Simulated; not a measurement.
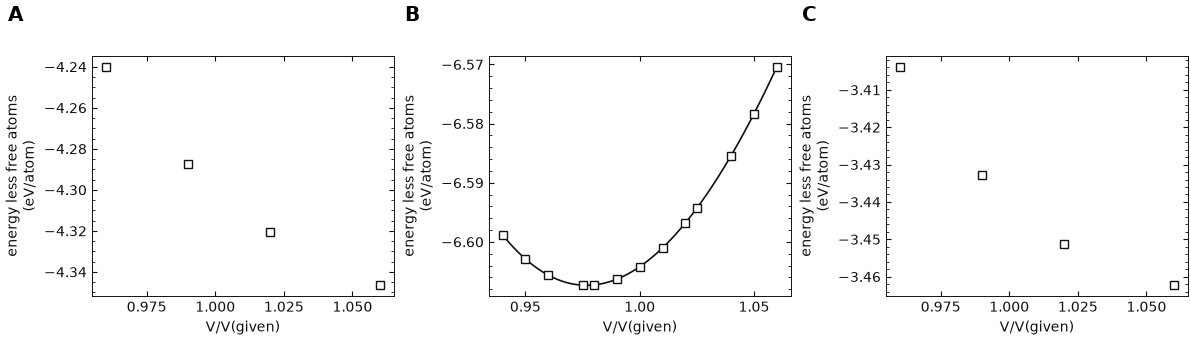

Each panel shows the energy less free atoms against V/V(given) for one of these solids: InSb, F-43m (No. 216), 34.0 Å³/atom; SnS₂, P-3m1 (No. 164), 20.5 Å³/atom; Ti, Im-3m (No. 229), 17.7 Å³/atom.

How it was computed, with an electronic-structure code: periodic Kohn-Sham DFT of a crystal at fixed atoms, scaled to the stated factor times the given cell; pressure positive in compression, energy less spherical unpolarised free atoms. Level: PBE.

### Which panel belongs to which solid?

A is SnS₂ (energy less free atoms from −4.3465 eV/atom to −4.2400 eV/atom); B is Ti (energy less free atoms from −6.6073 eV/atom to −6.5704 eV/atom, V0 17.26 Å³/atom, B0 106 GPa); C is InSb (energy less free atoms from −3.4623 eV/atom to −3.4038 eV/atom).

For InSb, limits of the calculation: no spin-orbit coupling on heavy atoms; small gap, it may come from the mesh; the volumes run don't bracket the minimum of the energy, so any equilibrium value is extrapolated.

For SnS₂, limits of the calculation: the volumes run don't bracket the minimum of the energy, so any equilibrium value is extrapolated; the atomic fractions, and in a volume scan the shape, are frozen while scaling, which makes layered, chain and framework solids too stiff.

Run times: 19 timed runs behind this took 7.4 to 49 s of wall time each (median 8.7 s), on one thread of Arm Neoverse V1. Launch command of the longest: `dft run input.yaml --threads 1 --pin off --max-ram 3072MiB --backend cpu --events-out ev --progress --plain --runs-dir out`. The hosts were shared, so the times are rough. The program was a development build.
